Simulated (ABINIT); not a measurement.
**Geometry relaxation, with input and output: Be2C (part 2 of 2)**

Continued. System: Be2C (3 atoms in the cell). Method: Kohn-Sham DFT of a periodic cell, PBEsol, PseudoDojo NC SR PBEsol v0.4.1 standard, no spin polarisation (ABINIT 10.8.3); cutoff 1197.3 eV, 8×8×8 k-mesh, fermi-dirac of 0.05 eV. The structure derives from an entry of the Crystallography Open Database.

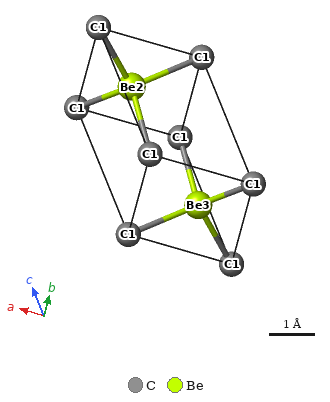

Figure 1. The geometry at step 1 of the log (ball-and-stick view of the cell of the calculation, seen at an oblique angle; atoms are numbered from 1 in the order of the input).

## The program's output, continued
```
---OUTPUT-----------------------------------------------------------------------

 Cartesian coordinates (xcart) [bohr]
  0.00000000000000E+00  0.00000000000000E+00  0.00000000000000E+00
  6.12491661611571E+00  6.12491661611571E+00  6.12491661611571E+00
  2.04163887203857E+00  2.04163887203857E+00  2.04163887203857E+00
 Reduced coordinates (xred)
  0.00000000000000E+00  0.00000000000000E+00  0.00000000000000E+00
  7.50000000000000E-01  7.50000000000000E-01  7.50000000000000E-01
  2.50000000000000E-01  2.50000000000000E-01  2.50000000000000E-01
 Cartesian forces (fcart) [Ha/bohr]; max,rms= 0.00000E+00 0.00000E+00 (free atoms)
 -0.00000000000000E+00 -0.00000000000000E+00 -0.00000000000000E+00
 -0.00000000000000E+00 -0.00000000000000E+00 -0.00000000000000E+00
 -0.00000000000000E+00 -0.00000000000000E+00 -0.00000000000000E+00
 Gradient of E wrt nuclear positions in reduced coordinates (gred)
  0.00000000000000E+00  0.00000000000000E+00  0.00000000000000E+00
  0.00000000000000E+00  0.00000000000000E+00  0.00000000000000E+00
  0.00000000000000E+00  0.00000000000000E+00  0.00000000000000E+00
 Scale of Primitive Cell (acell) [bohr]
  5.77462676461011E+00  5.77462676461011E+00  5.77462676461011E+00
 Real space primitive translations (rprimd) [bohr]
  0.00000000000000E+00  4.08327774407714E+00  4.08327774407714E+00
  4.08327774407714E+00  0.00000000000000E+00  4.08327774407714E+00
  4.08327774407714E+00  4.08327774407714E+00  0.00000000000000E+00
 Unitary Cell Volume (ucvol) [Bohr^3]=  1.36162262907944E+02
 Angles (23,13,12)= [degrees]
  6.00000000000000E+01  6.00000000000000E+01  6.00000000000000E+01
 Lengths [Bohr]
  5.77462676461011E+00  5.77462676461011E+00  5.77462676461011E+00
 Stress tensor in cartesian coordinates (strten) [Ha/bohr^3]
  2.50311228077293E-05  0.00000000000000E+00  0.00000000000000E+00
  0.00000000000000E+00  2.50311228077275E-05  0.00000000000000E+00
  0.00000000000000E+00  0.00000000000000E+00  2.50311228077258E-05
 Total energy (etotal) [Ha]= -3.37999300953767E+01

 Difference of energy with previous step (new-old):
           Absolute (Ha)=-3.60635E-05
           Relative     =-1.06697E-06

--- Iteration: ( 3/50) Internal Cycle: (1/1)
--------------------------------------------------------------------------------

---SELF-CONSISTENT-FIELD CONVERGENCE--------------------------------------------

--- !BeginCycle
iteration_state: {dtset: 1, itime: 3, icycle: 1, }
solver: {iscf: 7, nstep: 80, nline: 4, wfoptalg: 0, }
tolerances: {tolvrs: 1.00E-12, }
...

     iter   Etot(hartree)      deltaE(h)  residm     vres2
 ETOT  1  -33.799929177413    -3.380E+01 1.823E-03 1.293E-01
 ETOT  2  -33.799935726038    -6.549E-06 4.902E-07 6.140E-03
 ETOT  3  -33.799935950769    -2.247E-07 5.576E-07 2.593E-03
 ETOT  4  -33.799936252350    -3.016E-07 1.906E-07 2.044E-05
 ETOT  5  -33.799936253415    -1.064E-09 1.646E-07 1.641E-07
 ETOT  6  -33.799936253421    -6.267E-12 9.159E-08 2.593E-10
 ETOT  7  -33.799936253421     3.553E-13 7.627E-08 8.617E-13

 At SCF step    7       vres2   =  8.62E-13 < tolvrs=  1.00E-12 =>converged.

 Cartesian components of stress tensor (hartree/bohr^3)
  sigma(1 1)= -1.79321932E-07  sigma(3 2)=  0.00000000E+00
  sigma(2 2)= -1.79321932E-07  sigma(3 1)=  0.00000000E+00
  sigma(3 3)= -1.79321932E-07  sigma(2 1)=  0.00000000E+00

--- !ResultsGS
iteration_state: {dtset: 1, itime: 3, icycle: 1, }
comment   : Summary of ground state results
lattice_vectors:
- [  0.0000000,   4.0783292,   4.0783292, ]
- [  4.0783292,   0.0000000,   4.0783292, ]
- [  4.0783292,   4.0783292,   0.0000000, ]
lattice_lengths: [   5.76763,    5.76763,    5.76763, ]
lattice_angles: [ 60.000,  60.000,  60.000, ] # degrees, (23, 13, 12)
lattice_volume:   1.3566782E+02
convergence: {deltae:  3.553E-13, res2:  8.617E-13, residm:  7.627E-08, diffor: null, }
etotal    :  -3.37999363E+01
entropy   :   0.00000000E+00
fermie    :   3.04957949E-01
cartesian_stress_tensor: # hartree/bohr^3
- [ -1.79321932E-07,   0.00000000E+00,   0.00000000E+00, ]
- [  0.00000000E+00,  -1.79321932E-07,   0.00000000E+00, ]
- [  0.00000000E+00,   0.00000000E+00,  -1.79321932E-07, ]
pressure_GPa:   5.2758E-03
xred      :
- [  0.0000E+00,   0.0000E+00,   0.0000E+00,  C]
- [  7.5000E-01,   7.5000E-01,   7.5000E-01, Be]
- [  2.5000E-01,   2.5000E-01,   2.5000E-01, Be]
cartesian_forces: # hartree/bohr
- [ -4.29838822E-32,   4.29838822E-32,  -4.29838822E-32, ]
- [ -4.29838822E-32,   4.29838822E-32,  -4.29838822E-32, ]
- [  8.59677645E-32,  -8.59677645E-32,   8.59677645E-32, ]
force_length_stats: {min:   7.44502679E-32, max:   1.48900536E-31, mean:   9.92670239E-32, }
...

 Integrated electronic density in atomic spheres:
 ------------------------------------------------
 Atom  Sphere_radius  Integrated_density
    1        2.00000          4.15119540
    2        2.00000          3.48911324
    3        2.00000          3.48911324

---OUTPUT-----------------------------------------------------------------------

 Cartesian coordinates (xcart) [bohr]
  0.00000000000000E+00  0.00000000000000E+00  0.00000000000000E+00
  6.11749384715942E+00  6.11749384715942E+00  6.11749384715942E+00
  2.03916461571981E+00  2.03916461571981E+00  2.03916461571981E+00
 Reduced coordinates (xred)
  0.00000000000000E+00  0.00000000000000E+00  0.00000000000000E+00
  7.50000000000000E-01  7.50000000000000E-01  7.50000000000000E-01
  2.50000000000000E-01  2.50000000000000E-01  2.50000000000000E-01
 Cartesian forces (fcart) [Ha/bohr]; max,rms= 8.59678E-32 6.07884E-32 (free atoms)
 -4.29838822307553E-32  4.29838822307553E-32 -4.29838822307553E-32
 -4.29838822307553E-32  4.29838822307553E-32 -4.29838822307553E-32
  8.59677644615106E-32 -8.59677644615106E-32  8.59677644615106E-32
 Gradient of E wrt nuclear positions in reduced coordinates (gred)
  6.85085099735567E-49  3.50604846764894E-31  6.85085099735567E-49
  6.85085099735567E-49  3.50604846764894E-31  6.85085099735567E-49
 -5.12649639095570E-49 -7.01209693529788E-31 -5.12649639095570E-49
 Scale of Primitive Cell (acell) [bohr]
  5.76762851092454E+00  5.76762851092454E+00  5.76762851092454E+00
 Real space primitive translations (rprimd) [bohr]
  0.00000000000000E+00  4.07832923143961E+00  4.07832923143961E+00
  4.07832923143961E+00  0.00000000000000E+00  4.07832923143961E+00
  4.07832923143961E+00  4.07832923143961E+00  0.00000000000000E+00
 Unitary Cell Volume (ucvol) [Bohr^3]=  1.35667818635217E+02
 Angles (23,13,12)= [degrees]
  6.00000000000000E+01  6.00000000000000E+01  6.00000000000000E+01
 Lengths [Bohr]
  5.76762851092454E+00  5.76762851092454E+00  5.76762851092454E+00
 Stress tensor in cartesian coordinates (strten) [Ha/bohr^3]
 -1.79321932091553E-07  0.00000000000000E+00  0.00000000000000E+00
  0.00000000000000E+00 -1.79321932093288E-07  0.00000000000000E+00
  0.00000000000000E+00  0.00000000000000E+00 -1.79321932093288E-07
 Total energy (etotal) [Ha]= -3.37999362534207E+01

 Difference of energy with previous step (new-old):
           Absolute (Ha)=-6.15804E-06
           Relative     =-1.82191E-07

 At Broyd/MD step   3, gradients are converged :
  max grad (force/stress) = 1.7932E-05 < tolmxf= 2.0000E-05 ha/bohr (free atoms)

================================================================================

 ----iterations are completed or convergence reached----

 Mean square residual over all n,k,spin=   26.346E-11; max=  76.268E-09
 reduced coordinates (array xred) for    3 atoms
       0.000000000000      0.000000000000      0.000000000000
       0.750000000000      0.750000000000      0.750000000000
       0.250000000000      0.250000000000      0.250000000000
 rms dE/dt=  3.5060E-31; max dE/dt=  0.0000E+00; dE/dt below (all hartree)
    1       0.000000000000      0.000000000000      0.000000000000
    2       0.000000000000      0.000000000000      0.000000000000
    3       0.000000000000     -0.000000000000      0.000000000000

 cartesian coordinates (angstrom) at end:
    1      0.00000000000000     0.00000000000000     0.00000000000000
    2      3.23723832955990     3.23723832955990     3.23723832955990
    3      1.07907944318663     1.07907944318663     1.07907944318663

 cartesian forces (hartree/bohr) at end:
    1     -0.00000000000000     0.00000000000000    -0.00000000000000
    2     -0.00000000000000     0.00000000000000    -0.00000000000000
    3      0.00000000000000    -0.00000000000000     0.00000000000000
 frms,max,avg= 6.0788389E-32 8.5967764E-32   0.000E+00  0.000E+00  0.000E+00 h/b

 cartesian forces (eV/Angstrom) at end:
    1     -0.00000000000000     0.00000000000000    -0.00000000000000
    2     -0.00000000000000     0.00000000000000    -0.00000000000000
    3      0.00000000000000    -0.00000000000000     0.00000000000000
 frms,max,avg= 3.1258647E-30 4.4206402E-30   0.000E+00  0.000E+00  0.000E+00 e/A
 length scales=  5.767628510925  5.767628510925  5.767628510925 bohr
              =  3.052097566865  3.052097566865  3.052097566865 angstroms
 Fermi (or HOMO) energy (hartree) =   0.30496   Average Vxc (hartree)=  -0.44168
 Eigenvalues (hartree) for nkpt=  29  k points:
 kpt#   1, nband= 10, wtk=  0.00195, kpt=  0.0000  0.0000  0.0000 (reduced coord)
  -3.34075   -3.33930   -0.26959    0.28511    0.28511    0.28511    0.43714    0.43714
   0.43714    0.53518
      occupation numbers for kpt#   1
   2.00000    2.00000    2.00000    1.99996    1.99996    1.99996    0.00000    0.00000
   0.00000    0.00000
 prteigrs : prtvol=0 or 1, do not print more k-points.

--- !EnergyTerms
iteration_state     : {dtset: 1, itime: 3, icycle: 1, }
comment             : Components of total free energy in Hartree
kinetic             :  2.16854796786019E+01
hartree             :  4.78134559671304E+00
xc                  : -6.98447393179129E+00
Ewald energy        : -1.87741545970201E+01
psp_core            :  1.06804322267939E+00
local_psp           : -1.49228605338688E+01
non_local_psp       : -2.06533156783339E+01
internal            : -3.37999362430197E+01
'-kT*entropy'       : -1.04009629207423E-08
total_energy        : -3.37999362534207E+01
total_energy_eV     : -9.19743120481366E+02
band_energy         : -1.29843214553499E+01
...

 Cartesian components of stress tensor (hartree/bohr^3)
  sigma(1 1)= -1.79321932E-07  sigma(3 2)=  0.00000000E+00
  sigma(2 2)= -1.79321932E-07  sigma(3 1)=  0.00000000E+00
  sigma(3 3)= -1.79321932E-07  sigma(2 1)=  0.00000000E+00

-Cartesian components of stress tensor (GPa)         [Pressure=  5.2758E-03 GPa]
- sigma(1 1)= -5.27583339E-03  sigma(3 2)=  0.00000000E+00
- sigma(2 2)= -5.27583339E-03  sigma(3 1)=  0.00000000E+00
- sigma(3 3)= -5.27583339E-03  sigma(2 1)=  0.00000000E+00

== END DATASET(S) ==============================================================
================================================================================

 -outvars: echo values of variables after computation  --------
            acell      5.7676285109E+00  5.7676285109E+00  5.7676285109E+00 Bohr
           etotal     -3.3799936253E+01
            fcart     -4.2983882231E-32  4.2983882231E-32 -4.2983882231E-32
                      -4.2983882231E-32  4.2983882231E-32 -4.2983882231E-32
                       8.5967764462E-32 -8.5967764462E-32  8.5967764462E-32
            rprim      0.0000000000E+00  7.0710678119E-01  7.0710678119E-01
                       7.0710678119E-01  0.0000000000E+00  7.0710678119E-01
                       7.0710678119E-01  7.0710678119E-01  0.0000000000E+00
           strten     -1.7932193209E-07 -1.7932193209E-07 -1.7932193209E-07
                       0.0000000000E+00  0.0000000000E+00  0.0000000000E+00
           xangst      0.0000000000E+00  0.0000000000E+00  0.0000000000E+00
                       3.2372383296E+00  3.2372383296E+00  3.2372383296E+00
                       1.0790794432E+00  1.0790794432E+00  1.0790794432E+00
             xred      0.0000000000E+00  0.0000000000E+00  0.0000000000E+00
                       7.5000000000E-01  7.5000000000E-01  7.5000000000E-01
                       2.5000000000E-01  2.5000000000E-01  2.5000000000E-01
 Calculation completed.
```

## Trajectory as extended XYZ (Å, eV, eV/Å), 3 frames, from step=0 to step=2
```
3
Lattice="0.0000 2.1650 2.1650 2.1650 0.0000 2.1650 2.1650 2.1650 0.0000" Properties=species:S:1:pos:R:3:forces:R:3 step=0 energy=-919.74197
C     0.0000    0.0000    0.0000    0.0000   0.0000   0.0000
Be    3.2475    3.2475    3.2475    0.0000   0.0000   0.0000
Be    1.0825    1.0825    1.0825    0.0000   0.0000   0.0000
3
Lattice="0.0000 2.1608 2.1608 2.1608 0.0000 2.1608 2.1608 2.1608 0.0000" Properties=species:S:1:pos:R:3:forces:R:3 step=1 energy=-919.74295
C     0.0000    0.0000    0.0000    0.0000   0.0000   0.0000
Be    3.2412    3.2412    3.2412    0.0000   0.0000   0.0000
Be    1.0804    1.0804    1.0804    0.0000   0.0000   0.0000
3
Lattice="0.0000 2.1582 2.1582 2.1582 0.0000 2.1582 2.1582 2.1582 0.0000" Properties=species:S:1:pos:R:3:forces:R:3 step=2 energy=-919.74312
C     0.0000    0.0000    0.0000    0.0000   0.0000   0.0000
Be    3.2372    3.2372    3.2372    0.0000   0.0000   0.0000
Be    1.0791    1.0791    1.0791    0.0000   0.0000   0.0000
```

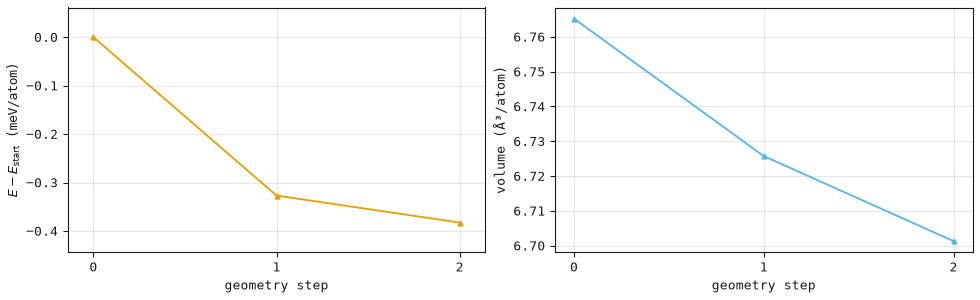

Figure 2. Progress of the relaxation, step by step (steps are counted from 0). The energy falls by 0.4 meV per atom in 2 geometry steps. All forces vanish by symmetry, so only the cell relaxes. The atoms keep their places relative to the cell (all moves are under 0.005 Å). The volume changes by −0.9 %, with a = b = c 4.330 → 4.316 Å (−0.3 %). Among the contacts that change: C1–Be2 1.875 → 1.869 Å. The space group stays Fm-3m (No. 225). (Atoms are counted from 1 in the order of the input.)

The run was set up as follows.

## Input file
```
# Pseudopotentials
pp_dirpath "./"
pseudos "C.upf, Be.upf"

# Structure
acell 3.0617723625 3.0617723625 3.0617723625 Angstrom
rprim
     0.0000000000     0.7071067812     0.7071067812
     0.7071067812     0.0000000000     0.7071067812
     0.7071067812     0.7071067812     0.0000000000
ntypat 2
znucl 6 4
natom 3
typat 1 2 2
chkprim 0
chksymtnons 0
tolsym 1.0e-6
xred
            0.0            0.0            0.0
            3/4            3/4            3/4
            1/4            1/4            1/4

# Plane-wave basis
ecut 44.0
ecutsm 0.5

# k points
kptopt 1
ngkpt 8 8 8
nshiftk 1
shiftk 0.0 0.0 0.0

# Exchange and correlation
ixc -116133

# Bands and occupations
nband 10
occopt 3
tsmear 0.05 eV

# SCF cycle
nstep 80
tolvrs 1.0e-12

# Output
iomode 3
prteig 0
prtebands 0
prtwf 0
prtden 0

# Relaxation
ionmov 2
optcell 2
ntime 50
tolmxf 2.0e-5
dilatmx 1.08
```

Command:
```bash
abinit run.abi > log 2>&1
```

## Key numbers

| quantity | value |
| --- | --- |
| outcome | converged |
| space group (tolerance 0.01 Å) | Fm-3m (225) |
| electrons treated | 12 |
| free energy | −919.7431 eV |
| Fermi energy | 8.298 eV |
| gap on the k-point mesh | 1.08 eV |
| pressure | 0.01 GPa |
| final volume | 20.10 Å³ |
| largest force (length of the vector) at the end | under 0.001 eV/Å |
| final cell | a = 3.052 Å, b = 3.052 Å, c = 3.052 Å, α = 60.00°, β = 60.00°, γ = 60.00° |
| hardware | 1 thread of Arm Neoverse V1, 24 GiB of memory available, shared host |
| wall time | 52 s |
| peak memory | 0.08 GiB |
